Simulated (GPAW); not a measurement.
System: rutile-type SnO₂, space group P4_2/mnm (No. 136), 6 atoms in the cell.

```xyz
6
Lattice="4.7380 0.0000 0.0000 0.0000 4.7380 0.0000 0.0000 0.0000 3.1865" Properties=species:S:1:pos:R:3 pbc="T T T"
Sn    2.3690    2.3690    1.5933
Sn    0.0000    0.0000    0.0000
O     3.8240    0.9140    1.5933
O     0.9140    3.8240    1.5933
O     1.4550    1.4550    0.0000
O     3.2830    3.2830    0.0000
```

Method: PBE, GPAW PAW data sets (gpaw-data 1.2.1), no spin polarisation, no spin-orbit coupling, 4×4×5 k mesh, Fermi-Dirac smearing of 0.05 eV (GPAW 26.7.0).

What will the band structure look like? The path is Γ–X–M–Γ–Z–R–A–Z|X–R|M–A.

The bands leave a gap. The gap along this path is 1.32 eV and direct: both edges lie at Γ. The top valence level at Γ is a single band, not degenerate (spin aside). The direct gaps are 5.11 eV at X, 1.32 eV at Γ and 5.79 eV at A.

The k mesh is coarse. LDA, GGA and most meta-GGA functionals understate gaps.

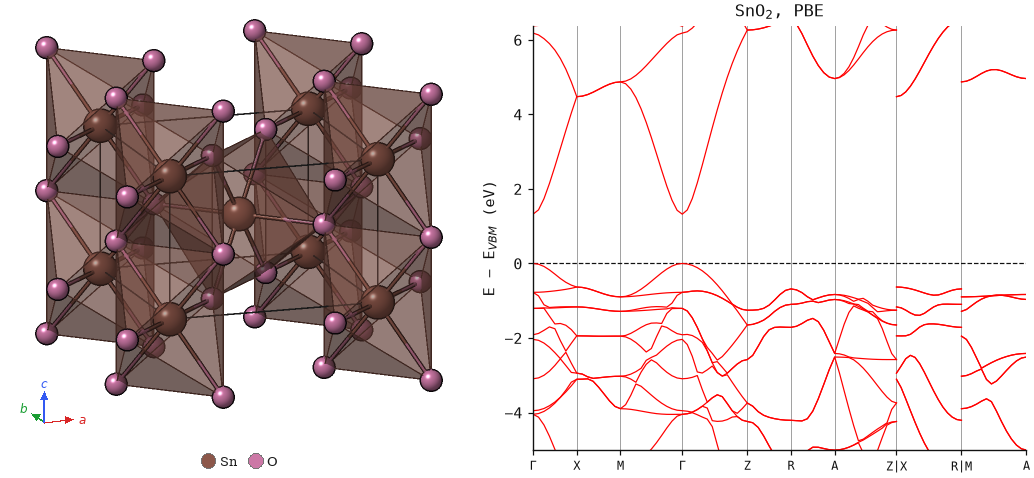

Band structure, beside the structure. Energies are counted from the top of the valence band.

Cost: the PBE band structure behind this (6 atoms in its input) took 22 min of wall time on one thread of Intel Xeon Platinum 8488C (Sapphire Rapids). The host was shared, so the time is rough.
